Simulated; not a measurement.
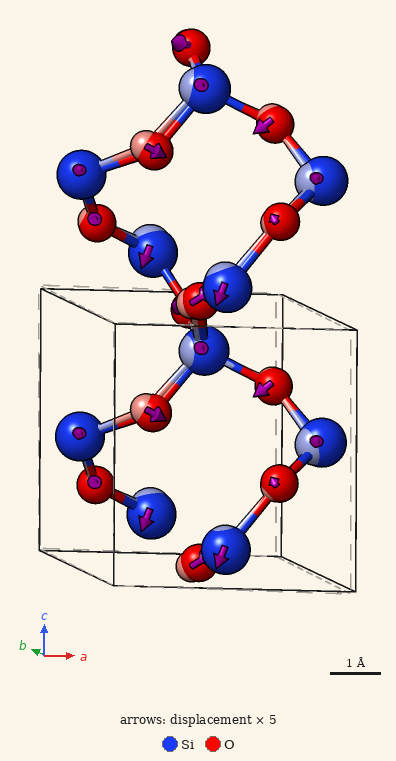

Solid SiO$_{2}$ (set up in C2), drawn pale, and a changed version of it, drawn solid. The purple arrows show how the atoms are displaced (without the part that the change of the cell carries along), magnified 5 times. Besides, the cell is strained by +2.5 % roughly along [2 1 0], −0.1 % roughly along [1 3 −3], −1.6 % along [0 2 1] (volume +0.8 %). The picture is a ball-and-stick view of the cell of the calculation, reduced to other axes, repeated 1 × 1 × 2 with one cell outlined, seen slightly off an axis. Lengths and directions refer to the drawn axes.

All numbers below come from DFT PBE, scalar-relativistic, plane waves, PAW. (plane-wave cutoff 420 eV; k-point mesh 6 × 6 × 4; occupations gaussian; smearing width 0.02 eV; no spin polarisation)

**Describe the displacements and the computed response.**

Atoms are displaced by up to 0.15 Å (root mean square over those that move 0.10 Å) relative to the cell. No relaxation follows. It costs 271 meV per atom. Pressure: 7.0 GPa before, 16.1 GPa after. The principal stresses (compression positive) are 41.6 GPa along [−1 3 1], 9.4 GPa roughly along [1 1 −1], −2.6 GPa along [2 1 1]. The largest force is 13 eV/Å, on an O atom. The forces mostly point back along the displacements (cosine −0.74). The gap on the k-mesh: 5.99 eV before, 5.32 eV after. Among the bonded contacts that change: O–Si 1.610 → 1.429 to 1.757 Å. The space group (tolerance 0.01 Å) goes from C2 (No. 5) to P1 (No. 1).

Run times: of two timed runs behind this (PBE single point; inputs of 9 atoms), the shorter needed 20 s of wall time and the longer 24 s, on 2 threads of Intel Xeon at 2.5 GHz (Skylake/Cascade Lake). Launch command: `dft run input.yaml --threads 2 --pin off --max-ram 5120MiB --backend cpu --events-out ev --progress --plain --runs-dir out`. The hosts were shared with other jobs. The program was a development build.
